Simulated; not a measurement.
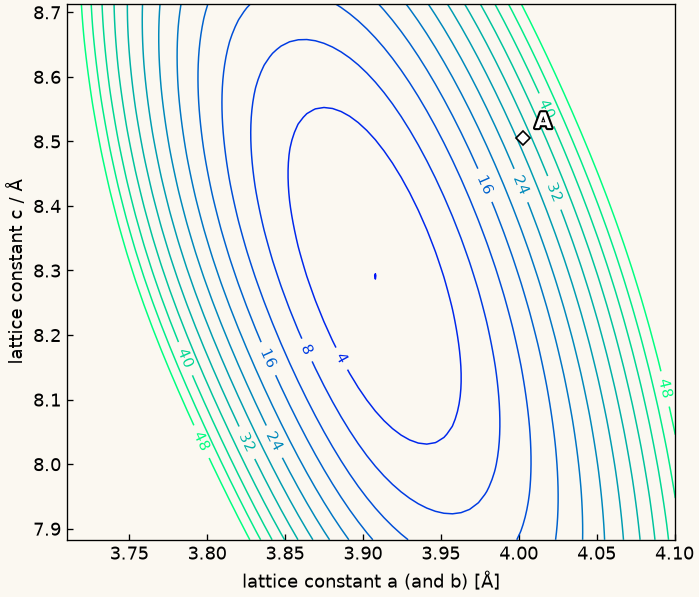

BiBrO (P4/nmm, No. 129; 6 atoms in the cell). 
- The energy is mapped over the lattice constants a and c of the conventional cell.
- The first coordinate is: lattice constant a (and b); the second: lattice constant c.
- Nothing is relaxed (fractional coordinates fixed).
- The grid has 5 × 5 points.
- Energies are in meV/atom, from the lowest grid point.
- Method: DFT PBEsol, scalar-relativistic, plane waves, PAW. Settings: cutoff 520 eV, k-mesh 8×8×4 in the order of the run's cell vectors, gaussian smearing 0.05 eV, no spin polarisation.

In the figure: contour lines labelled in meV/atom (none above 48), the point A. Between grid points the surface is interpolated.

### Is A at rest? If not, where is it pushed?

A, at lattice constant a (and b) = 4.003 Å, lattice constant c = 8.505 Å, is not a stationary point. The computed force is 420 meV/atom for each Å towards smaller values of lattice constant a (and b) and 76 meV/atom for each Å towards smaller values of lattice constant c.

Time and hardware: the run behind this (6 atoms in its input) needed 5.7 min of wall time on 2 threads of Arm Neoverse N1. Launch command: `dft run input.yaml --threads 2 --pin off --max-ram 4096MiB --backend cpu --events-out ev --progress --plain --runs-dir out`. The host was shared, so the time is rough. The program was a development build.
